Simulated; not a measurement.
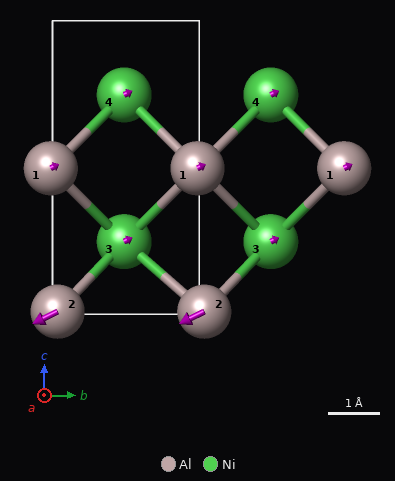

A relaxation of solid AlNi (set up in P1). The starting structure is drawn; purple arrows show the displacements, 5 times their true length.

A ball-and-stick model of the cell of the calculation, repeated 1 × 2 × 1 with one cell outlined, seen along the a axis.

Computed with an electronic-structure code, DFT PBE, scalar-relativistic, plane waves, PAW.

Input file:
```yaml
crystal:
  lattice:
    - [2.8930835342, 0.0, 0.0]
    - [0.0, 2.8930835342, 0.0]
    - [0.0, 0.0, 5.7861670685]
  atoms:
    - { symbol: Al, position: [-0.0014068568, -0.0115715065, 0.4971656966] }
    - { symbol: Al, position: [0.0042205705, 0.0347145194, 0.0085029102] }
    - { symbol: Ni, position: [0.4985931432, 0.4884284935, 0.2471656966] }
    - { symbol: Ni, position: [0.4985931432, 0.4884284935, 0.7471656966] }
basis:
  ecutwfc: 420
kpoints:
  mp_grid: { grid: [12, 12, 6] }
hamiltonian:
  xc: pbe
scf:
  occupations: { method: gaussian, width: 0.15 }
output:
  forces: true
  stress: true
  eigenvalues: true
relax:
  adjacent_minimum: "off"
  f_tol: 0.01
  max_steps: 80
  cell: { stress_tol: 0.1 }
```

Command:
```bash
dft run input.yaml --threads 1 --pin off --max-ram 2560MiB --backend cpu --events-out ev --progress --plain --runs-dir out
```

Describe the change and its energy.

Answer. Al2 moves most: 0.11 Å roughly along [0 −3 −1]. Largest moves by element: Al 0.11 Å, Ni 0.04 Å. The lattice vectors keep their values. Some distances before and after: Al2–Ni4 2.631 → 2.506 Å, Al2–Ni3 2.382 → 2.506 Å, Al2–Ni3 (another image) 2.558 → 2.506 Å, Al2–Ni4 (another image) 2.461 → 2.506 Å. The space group (tolerance 0.01 Å) goes from P1 (No. 1) to Pm-3m (No. 221). After 3 accepted moves (4 points after the start) the energy has fallen by 19.1 meV per atom. The largest force component goes from 0.83 to 0.00024 eV/Å. The pressure goes from 0.81 to 0.01 GPa. The SCF was repeated once at an unchanged geometry on a basis and grid sized afresh for the cell, which shifted the energy by less than 0.05 meV per atom at most.

Timing: the PBE cell relaxation behind this (4 atoms in its input) took 3.7 min of wall time on one thread of Arm Neoverse V2, with a peak memory of 0.75 GiB. The host was shared with other jobs. The program was a development build.
